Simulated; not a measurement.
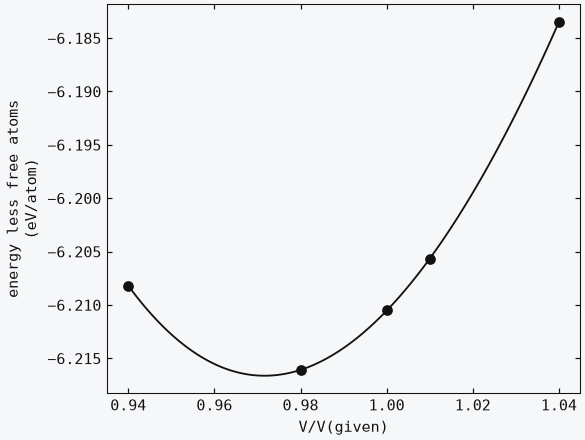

Plotted: energy less free atoms against V/V(given) for Al₂Pt, space group Fm-3m (No. 225).

Structure:
```xyz
3
Lattice="0.0000 2.9550 2.9550 2.9550 0.0000 2.9550 2.9550 2.9550 0.0000" Properties=species:S:1:pos:R:3 pbc="T T T"
Al    1.4775    1.4775    1.4775
Al    4.4325    4.4325    4.4325
Pt    0.0000    0.0000    0.0000
```

Computed with an electronic-structure code: periodic Kohn-Sham DFT of a crystal at fixed atoms, scaled to the stated factor times the given cell; pressure positive in compression, energy less spherical unpolarised free atoms. Level: LDA.

```
           setting              value
            method  all-electron LAPW
        relativity             scalar
            k mesh           12×12×12
       occupations        Fermi–Dirac
    smearing width            0.08 eV
basis error target       1 (meV/atom)
           nucleus           Gaussian
```

V(given) is 17.20 Å³/atom.

From this curve and the settings, what does the calculation give for the pressure at the same points?

The pressure falls from 5.2 GPa at V/V(given) 0.94 to −8.5 GPa at 1.04, and changes sign near 0.97.

| V/V(given) | pressure (GPa) |
| --- | --- |
| 0.94 | 5.2 |
| 0.98 | −1.2 |
| 1.00 | −3.9 |
| 1.01 | −5.2 |
| 1.04 | −8.5 |

Keep in mind: no spin-orbit coupling on heavy atoms.

Cost: 5 timed runs behind this (inputs of 3 atoms) took 45 to 58 s of wall time each (median 47 s), on one thread of Arm Neoverse V1. Launch command: `dft run input.yaml --threads 1 --pin off --max-ram 4096MiB --backend cpu --events-out ev --progress --plain --runs-dir out`. The hosts were shared, so the times are rough. The program was a development build.
